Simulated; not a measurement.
Run report: Mg, band-structure calculation

System: Mg (1 atom in the cell).
Method: DFT, LDA, all-electron LAPW, scalar-relativistic, no spin polarisation.

The structure derives from an entry of the Crystallography Open Database. It belongs to a series of runs on one base structure; here: equal xy, yz and zx shear strains of -1 %. Figures and captions count atoms from 1; the log counts them from 0 in places.

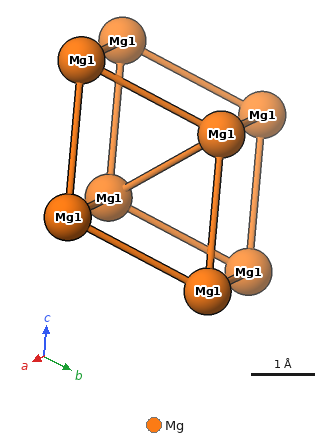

*The structure (ball-and-stick view of the cell of the calculation, seen slightly off an axis; atoms are numbered from 1 in the order of the input).*

Input file
```yaml
crystal:
  lattice:
    - [-1.491265, 1.4765, 1.4765]
    - [1.4765, -1.491265, 1.4765]
    - [1.4765, 1.4765, -1.491265]
  atoms:
    - { symbol: Mg, position: [0.0, 0.0, 0.0] }
kpoints:
  mp_grid: { grid: [19, 19, 19] }
  band_path:
    path:
      - [0.0, 0.0, 0.0]
      - [0.0, 0.0, 0.5]
      - [-0.5, 0.5, 0.5]
      - [-0.7524689983, 0.2475310017, 0.2475310017]
      - [0.2475310017, 0.2475310017, 0.2475310017]
      - [0.0, 0.0, 0.0]
      - [-0.5, 0.0, 0.5]
    npoints: 5
scf:
  occupations: { method: fermi_dirac, width: 0.03 }
hamiltonian:
  xc: lda
  pseudopotentials: { kind: all_electron, lapw: { basis_error: 0.0005 } }
output:
  forces: true
  stress: true
  eigenvalues: true
```

Machine: 1 thread of Arm Neoverse V1, 112 GiB of memory available, shared host.

Command:
```bash
dft run input.yaml --threads 1 --pin off --max-ram 3072MiB --backend cpu --events-out ev --progress --plain --runs-dir out
```

Log
```
LAPW: plane waves up to 7.682 Å⁻¹, error target 5.0e-4 eV per atom; small_component_spin mean_spin; Mg in spheres of 1.266 Å, 10 of its electrons in bands, Dirac shells [] (how accurate: hamiltonian.pseudopotentials.lapw.basis_error, Limitations)
Engine: dft, aarch64-unknown-linux-gnu
Pseudopotentials: kind: all_electron
Pseudopotential: Mg, LAPW, valence charge 10, lapw/all_electron/scalar/gaussian/Mg, Koelling and Harmon's equation, gaussian nucleus
Functional definition: SPW92
  exchange = slater_x
  correlation = pw_c
Crystal: 1 atoms, lattice volume = 12.874 Å³
Basis set: ecut = 224.8295566680119 eV, 87 PW (Γ), exchange–correlation at level 2
Bands: 9, of which v1, the nominal top of the filled ones, is band 5 counted from 1 (4 counted from 0)
Symmetry: 12 space group operations
Space group: R-3m (ITA 166), of the structure as read, at distance tolerance 2.3e-5 Å
k-points: 670 of 6859
Non-local potential: Mg, projectors of the file, none
Initial density: superposition of atomic densities (chi_scale 0.1, normalization cell)
Initial wavefunctions: plane waves of lowest kinetic energy (no species holds an atomic orbital)
Functional: x = slater, c = lda
iter 1 solved again at ethr=1.79e-4 eV; its pass at ethr=1.00e-1 eV (dr2=1.79e-2 eV) is discarded
SCF iter   1: F=—  HF=-5428.243538 eV  |F-HF|=—  |Δ(HF+E_count)|=         —  Δρ=1.48e-2  dr2=1.80e-2  ethr=1.79e-4  ⟨swp⟩=3.3  Hψ=48071  notcnv=0
preconditioner: auto → none  [metal: Δε(μ)=0.012 eV  Ē_g=14.218 eV  σ=0.030 eV  W_gap=0.10  n_scr=0 (ndim 8)  ℏωp=14.6 eV  f_vac=0.000  D(μ)=0.36/eV (n_scr^D=0)]
SCF iter   2: F=—  HF=-5428.228708 eV  |F-HF|=—  |Δ(HF+E_count)|=   1.48e-2  Δρ=7.14e-3  dr2=4.18e-3  ethr=1.79e-4  ⟨swp⟩=2.0  Hψ=15951  notcnv=0
iter 3 solved again at ethr=2.65e-8 eV; its pass at ethr=4.18e-5 eV (dr2=2.65e-6 eV) is discarded
SCF iter   3: F=—  HF=-5428.224985 eV  |F-HF|=—  |Δ(HF+E_count)|=   3.72e-3  Δρ=1.85e-4  dr2=2.66e-6  ethr=2.65e-8  ⟨swp⟩=2.4  Hψ=28177  notcnv=0
SCF iter   4: F=—  HF=-5428.224940 eV  |F-HF|=—  |Δ(HF+E_count)|=   4.49e-5  Δρ=3.35e-5  dr2=7.62e-8  ethr=2.65e-8  ⟨swp⟩=2.0  Hψ=15052  notcnv=0
SCF iter   5: F=-5428.224940 eV  HF=-5428.224940 eV  |F-HF|=5.79e-10  |Δ(HF+E_count)|=   1.92e-7  Δρ=2.71e-6  dr2=4.94e-10  ethr=7.62e-10  ⟨swp⟩=2.0  Hψ=15072  notcnv=0
SCF 1 converged in 5 iterations: F = -5428.224940 eV  dr2 = 4.94e-10
NSCF: frozen V_eff on 31 k-points
SCF converged after 5 iterations
Free energy (F): -5428.224940 eV
Harris-Foulkes:  -5428.224940 eV  (|F-HF|=5.79e-10)
Internal energy: -5428.223889 eV  (E = F + TS)
E sigma→0 (E₀):  -5428.224414 eV
Entropy (-TS):   -0.001051 eV (-1.051 meV/atom)
Fermi energy:    11.264965 eV
--- Per-component energies (eV) ---
  E_band       = -299.432234
  E_kinetic    = 5442.445075
  E_xc         = -427.914995
  E_electrostatic = -10442.753969  (all electrons and nuclei)
  E_smearing   = -0.001051  (= −TS)
  E_closure    = 0.000000  (closes the sum)
  E_atoms      = -5427.478463  (free atoms, spherical and without spin; not in F)
  Σ components = -5428.224940   (vs F -5428.224940, Δ=0.00e0)
  Basis errors (estimates in eV, not in F): energy 1.4e-4 per atom: plane waves 1.4e-4 (7.4e-5 summed), levels above the bands 8.3e-226, relativity 1.8e-9, radial functions 6.0e-6, core shells 2.2e-14; eigenvalues (radial functions only) 3.5e-5; not estimated: angular momenta, meshes, grids; target (lapw.basis_error) 5.0e-4; muffin-tin radii Mg 1.266 Å
--- Forces (eV/Å), atoms counted from 1 ---
  atom   1  Mg    -0.00000000    -0.00000000    -0.00000000
  max |Σ_I F_I| component: 2.88e-32 eV/Å
--- Stress (GPa, compression-positive) ---
       55.601462       1.310676       1.310676
        1.310676      55.601462       1.310676
        1.310676       1.310676      55.601462
  P = ⅓ Tr σ = 55.6015 GPa (556.015 kbar)
--- Band table (eV; the first three rows and the last of 670) ---
  k-point 0: bands = ["-63.7407", "-31.0144", "-31.0144", "-31.0113", "1.4144", "28.3275", "28.5072", "28.5072", "31.3816"]
  k-point 1: bands = ["-63.7394", "-31.0202", "-31.0154", "-31.0144", "1.5128", "27.6957", "27.9792", "28.2959", "30.2815"]
  k-point 2: bands = ["-63.7354", "-31.0420", "-31.0226", "-31.0144", "1.8064", "25.6020", "26.9038", "27.9765", "29.6739"]
  k-point 669: bands = ["-63.6572", "-31.2101", "-31.1913", "-31.1904", "14.6041", "15.2334", "17.2964", "17.3413", "17.8503"]
```

File bands.tsv
```
# k_distance	band_0	band_1	band_2	band_3	band_4	band_5	band_6	band_7	band_8
# fermi_ev = 11.264965
# lock_threshold_ev = 1e-6
# [0, 0, 0] at k_distance = 0.000000
# [0, 0, 0.5] at k_distance = 1.512206
# [-0.5, 0.5, 0.5] at k_distance = 3.009253
# [-0.7524689983, 0.2475310017, 0.2475310017] at k_distance = 4.888916
# [0.2475310017, 0.2475310017, 0.2475310017] at k_distance = 7.913328
# [0, 0, 0] at k_distance = 9.756227
# [-0.5, 0, 0.5] at k_distance = 11.253273
# levels_relative_to = fermi_ev
# free_energy_ev = -5428.224940
# largest_residual_norms_ev = 1.615e-3 2.321e-3 2.395e-3 2.352e-3 2.367e-3 1.815e-3 2.310e-3 2.687e-3 3.761e-3
0.000000	-75.005705	-42.279318	-42.279318	-42.276247	-9.850532	17.062561	17.242270	17.242270	20.116608
0.302441	-75.000860	-42.304156	-42.286716	-42.279357	-9.496662	14.575644	15.753463	16.748495	18.512170
0.604882	-74.988168	-42.373977	-42.308670	-42.279467	-8.452035	9.948344	13.659606	15.977172	16.745738
0.907324	-74.972461	-42.459096	-42.335657	-42.279623	-6.762925	5.640949	12.042479	15.291243	15.482834
1.209765	-74.959737	-42.526957	-42.357424	-42.279757	-4.502000	1.834308	11.050401	14.738686	14.855096
1.512206	-74.954873	-42.552652	-42.365721	-42.279813	-2.262427	-0.914201	10.717253	14.493825	14.707914
1.811616	-74.951704	-42.544818	-42.374972	-42.297018	-1.989097	-0.598328	9.657922	12.500959	16.362992
2.111025	-74.943405	-42.524367	-42.399078	-42.341733	-1.164574	0.304390	8.134462	10.047025	16.780391
2.410434	-74.933141	-42.499378	-42.428484	-42.396377	0.220017	1.644979	6.966403	8.087946	12.256689
2.709844	-74.924832	-42.480631	-42.450725	-42.440072	2.146617	3.105377	6.257744	6.697314	8.417268
3.009253	-74.921658	-42.476031	-42.456637	-42.456637	3.921127	3.921127	5.979286	6.043060	6.043060
3.385186	-74.927086	-42.460303	-42.460303	-42.438886	2.213328	2.213328	5.212078	8.730506	8.730506
3.761118	-74.939457	-42.466166	-42.466166	-42.359518	0.652823	0.652823	3.897121	13.217316	13.217316
4.137051	-74.950412	-42.462934	-42.462934	-42.308149	-0.052758	-0.052758	3.044888	14.545719	18.733833
4.512983	-74.954313	-42.442111	-42.442111	-42.333365	0.122816	0.122816	2.712490	9.386507	24.878335
4.888916	-74.953020	-42.417987	-42.404622	-42.404622	1.180403	1.192461	1.192461	7.178153	27.777359
5.493798	-74.957229	-42.489930	-42.392083	-42.311358	-2.934512	2.251127	4.413394	11.317817	21.311761
6.098681	-74.961052	-42.453610	-42.367986	-42.330821	-5.415562	5.714724	7.901702	12.554669	16.705142
6.703563	-74.959179	-42.460009	-42.365577	-42.335219	-5.414834	6.187272	8.238729	11.822908	16.168760
7.308446	-74.954194	-42.506824	-42.388180	-42.311877	-2.930363	2.483971	4.636149	11.306075	20.336239
7.913328	-74.953020	-42.417987	-42.404622	-42.404622	1.180403	1.192461	1.192461	7.178153	27.777359
8.281908	-74.954082	-42.491217	-42.361174	-42.361174	-2.154681	3.133087	3.133087	8.477693	25.764608
8.650488	-74.963727	-42.493542	-42.322790	-42.322790	-5.338409	5.985987	5.985987	11.016597	22.776617
9.019067	-74.981229	-42.418354	-42.296630	-42.296630	-7.788750	9.762600	9.762600	13.842397	20.408180
9.387647	-74.998498	-42.320611	-42.283189	-42.283189	-9.325954	14.328550	14.328550	16.156371	19.077746
9.756227	-75.005705	-42.279318	-42.279318	-42.276247	-9.850532	17.062561	17.242270	17.242270	20.116608
10.055636	-75.001188	-42.305078	-42.286306	-42.277202	-9.503765	14.206630	15.698648	16.842892	18.611986
10.355045	-74.989351	-42.371923	-42.306373	-42.277910	-8.479762	9.612326	13.665546	16.021171	16.968227
10.654455	-74.974705	-42.453405	-42.331286	-42.278634	-6.823070	5.370748	12.085226	15.200603	15.887705
10.953864	-74.962840	-42.518413	-42.351411	-42.279213	-4.604347	1.626634	11.114115	14.611992	15.322731
11.253273	-74.958306	-42.543040	-42.359084	-42.279436	-2.410460	-1.069581	10.787847	14.403689	15.147437
```

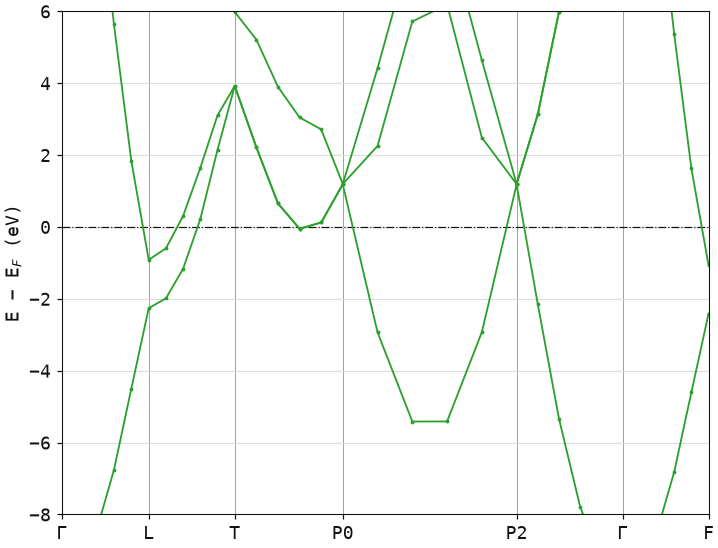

*Band structure along Γ–L–T–P0–P2–Γ–F, with energies from the Fermi level.*

Bands cross the Fermi level: a metal at this level of theory.

Summary

```json
{"quantity": "outcome", "value": "converged"}
{"quantity": "space group (tolerance 0.01 Å)", "value": "R-3m (166)"}
{"quantity": "electrons in bands (core shells apart)", "value": "10"}
{"quantity": "free energy", "value": "−5428.2249 eV"}
{"quantity": "Fermi energy", "value": "11.265 eV"}
{"quantity": "pressure", "value": "55.60 GPa"}
{"quantity": "electronic character", "value": "metal"}
{"quantity": "largest force (length of the vector)", "value": "under 0.001 eV/Å"}
{"quantity": "wall time", "value": "22 s"}
{"quantity": "peak memory", "value": "0.44 GiB"}
```

The cell is under a pressure of 56 GPa at this level, so it is not at its equilibrium volume.
